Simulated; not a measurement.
System: BiF3, space group Fm-3m (No. 225), 4 atoms in the cell, a database entry, rescaled.

```yaml
crystal:
  lattice:
    - [0.00000, 2.92287, 2.92287]
    - [2.92287, 0.00000, 2.92287]
    - [2.92287, 2.92287, 0.00000]
  atoms:
    - { symbol: Bi, position: [0.00000, 0.00000, 0.00000] }
    - { symbol: F, position: [0.50000, 0.50000, 0.50000] }
    - { symbol: F, position: [0.25000, 0.25000, 0.25000] }
    - { symbol: F, position: [0.75000, 0.75000, 0.75000] }
```

Method: DFT with r2SCAN, PAW plane waves, no spin polarisation, 8×8×8 k mesh, 500 eV cutoff.

What will the band structure and density of states look like? The path is Γ–X–U–K–Γ–L–W–X.

The material is gapped. The gap along this path is 4.38 eV and indirect, from the valence-band top at W to the conduction-band bottom between Γ and X; the smallest direct gap is 4.55 eV, between Γ and X. The top valence level at W is a single band, not degenerate (spin aside). The top valence band spans 1.0 eV and the lowest conduction band 1.8 eV. The direct gaps are 5.62 eV at U, 5.26 eV at L and 5.09 eV at X.

The cell is at −9 GPa in this functional. Spin-orbit coupling is left out, which matters for Bi.

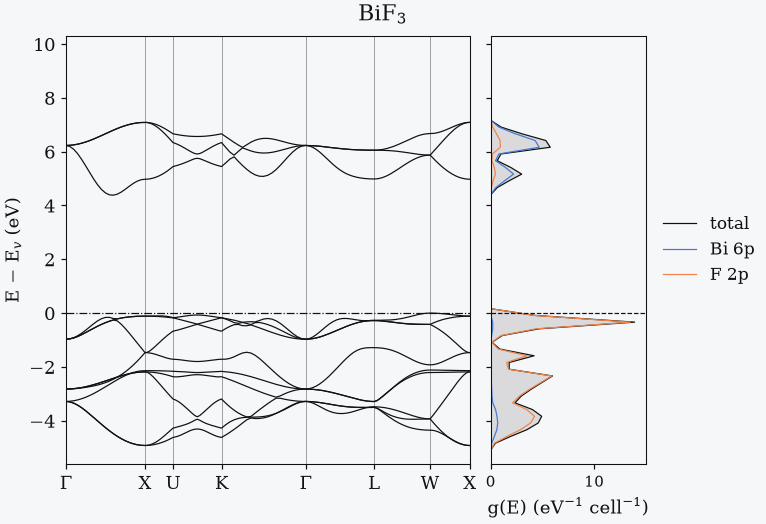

Band structure and density of states. Energies are counted from the top of the valence band. The path runs straight from each named point to the next. The partial curves are projected on Löwdin-orthogonalised atomic shells.

Run time: the run behind this (4 atoms in its input) needed 32 s of wall time on one thread of Intel Xeon Platinum 8375C (Ice Lake), with a peak memory of 0.55 GiB. Command: `dft run input.yaml --threads 1 --pin off --max-ram 2560MiB --backend cpu --events-out ev --progress --plain --runs-dir out`. The host was shared, and the program was a development build.
